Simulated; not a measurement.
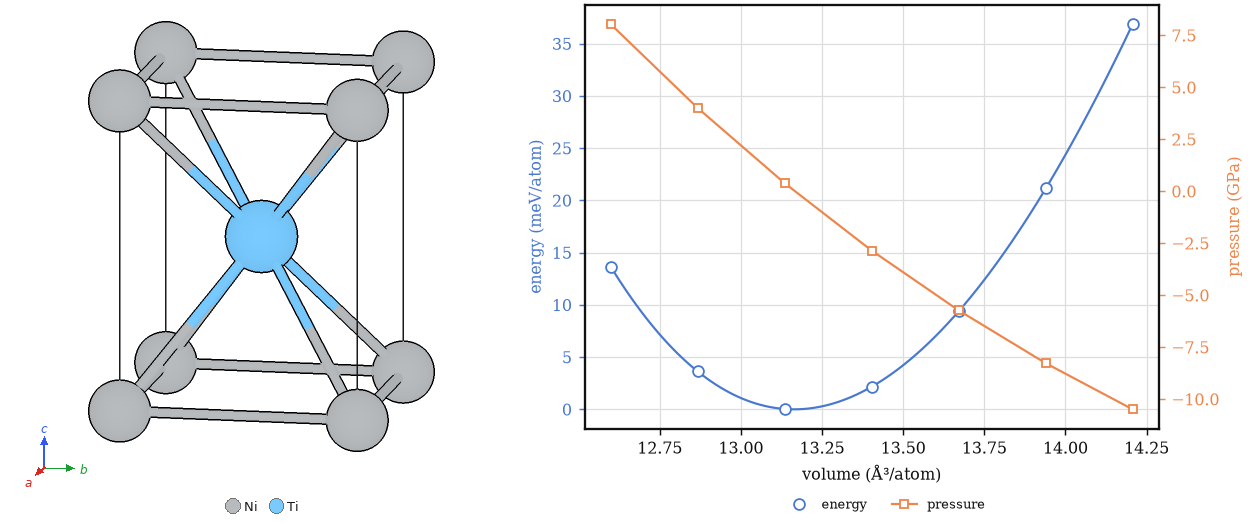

Plotted: energy and pressure against volume for TiNi, space group P4/mmm (No. 123). The conventional cell is drawn beside the plot.

Cell as given: a = 2.736 Å, b = 2.736 Å, c = 3.581 Å, α = 90.00°, β = 90.00°, γ = 90.00°; 2 atoms.

Calculation: plane-wave DFT, collinear spins; energies at scaled volumes of the given cell, shape and fractions fixed, counted from the fit's minimum, third-order Birch-Murnaghan fit. Level: r2SCAN, collinear spin.

k mesh 10×10×8; occupations Fermi–Dirac; smearing width 0.05 eV; potentials built-in PAW; wave cutoff 500 eV; density cutoff 2000 eV.

### What equilibrium volume and bulk modulus follow from the curve?

A third-order Birch–Murnaghan fit gives V0 = 13.16 Å³/atom, B0 = 166 GPa and B′ = 4.8.

### Read off the course of the pressure.

It falls from 8.04 GPa at volume 12.60 Å³/atom to −10.49 GPa at 14.21 Å³/atom, and changes sign near 13.17 Å³/atom.

Limits of the calculation: state may lie high; the atomic fractions, and in a volume scan the shape, are frozen while scaling, which makes layered, chain and framework solids too stiff.

Time and hardware: a run of the r2SCAN equation of state behind this (2 atoms in its input) took 4.3 min on one thread of Intel Xeon at 2.3 GHz. The host was shared with other jobs. The program was a development build.
